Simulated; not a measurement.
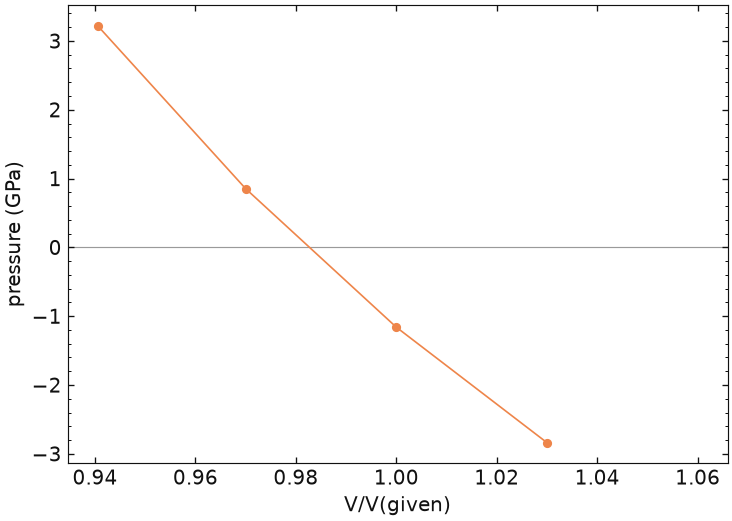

The plot gives the computed pressure against V/V(given) for CuCl, space group Fm-3m (No. 225).

The given structure:
```cif
data_structure
_symmetry_space_group_name_H-M 'P 1'
_symmetry_Int_Tables_number 1
_cell_length_a 3.6146
_cell_length_b 3.6146
_cell_length_c 3.6146
_cell_angle_alpha 60.000
_cell_angle_beta 60.000
_cell_angle_gamma 60.000
_cell_volume 33.39
loop_
_atom_site_label
_atom_site_type_symbol
_atom_site_fract_x
_atom_site_fract_y
_atom_site_fract_z
_atom_site_occupancy
Cu1 Cu 0.00000 0.00000 0.00000 1
Cl1 Cl 0.50000 0.50000 0.50000 1
```

Computed with an electronic-structure code: periodic Kohn-Sham DFT of a crystal at fixed atoms, scaled to the stated factor times the given cell; pressure positive in compression. Level: r2SCAN.

```json
{"setting": "method", "value": "frozen-core PAW"}
{"setting": "relativity", "value": "scalar"}
{"setting": "k mesh", "value": "9×9×9"}
{"setting": "occupations", "value": "Fermi–Dirac"}
{"setting": "smearing width", "value": "0.02 eV"}
{"setting": "wave cutoff", "value": "500 eV"}
{"setting": "PAW set", "value": "soft_2"}
```

V(given) is 16.70 Å³/atom.

The point at V/V(given) 1.060 is left out of the plot. What does the calculation give there?

```
V/V(given)  pressure (GPa)
     1.060          -4.234
```

Limits of the calculation: PAW files made with PBE.

Run times: 5 timed runs behind this (inputs of 2 atoms) took 2.7 to 12 s of wall time each (median 2.8 s), on one thread of Intel Xeon 6975P-C (Granite Rapids). Launch command: `dft run input.yaml --threads 1 --pin off --max-ram 2048MiB --backend cpu --events-out ev --progress --plain --runs-dir out`. The hosts were shared with other jobs. The program was a development build.
